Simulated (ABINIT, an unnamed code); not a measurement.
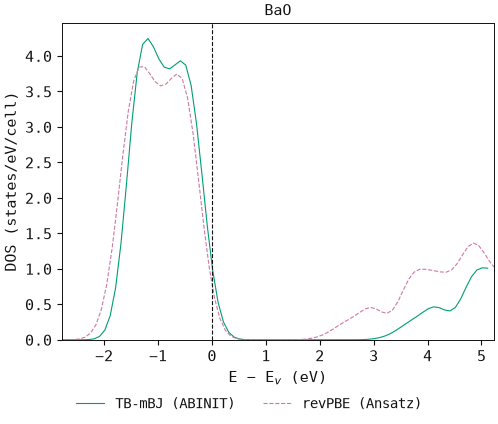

Total densities of states of rocksalt BaO, space group Fm-3m (No. 225), 2 atoms in the primitive cell (cubic a = 5.500 Å), by two methods on the same cell. The DOS curves are built from the levels of the k mesh with Gaussians 0.55 eV wide, which also blur the band edges; ripples of that width can come from the mesh. Each is counted from its own valence-band top.

### What changes from one method to the other?

TB-mBJ (ABINIT) gives a gap of 3.29 eV and revPBE (unnamed code) gives a gap of 2.06 eV.

Settings. TB-mBJ (ABINIT): JTH PAW LDA v2.0, no spin polarisation, no spin-orbit coupling, 8×8×8 k mesh, 762 eV cutoff, Fermi-Dirac smearing of 0.05 eV (ABINIT 10.8.3 (patched build)). revPBE (unnamed code): unnamed-code PAW, no spin polarisation, no spin-orbit coupling, 8×8×8 k mesh, 420 eV cutoff, Fermi-Dirac smearing of 0.05 eV (unnamed code).

Gaps are the smallest over all k points computed. The two runs differ in program as well. Spin-orbit coupling is left out, which matters for Ba. The PAW data sets were made with another functional. LDA, GGA and most meta-GGA functionals understate gaps. TB-mBJ (ABINIT): the constant c of TB-mBJ comes from the pseudo density here, which moves gaps by up to 0.3 eV between sets of potentials.

Wall times with 2 atoms in the input: revPBE band structure in the unnamed code, 0.63 s on 2 threads of AMD EPYC 9R45 (Zen 5). Each time covers all that its run computed. The hosts were shared, so the times are rough. The unnamed code was a development build.
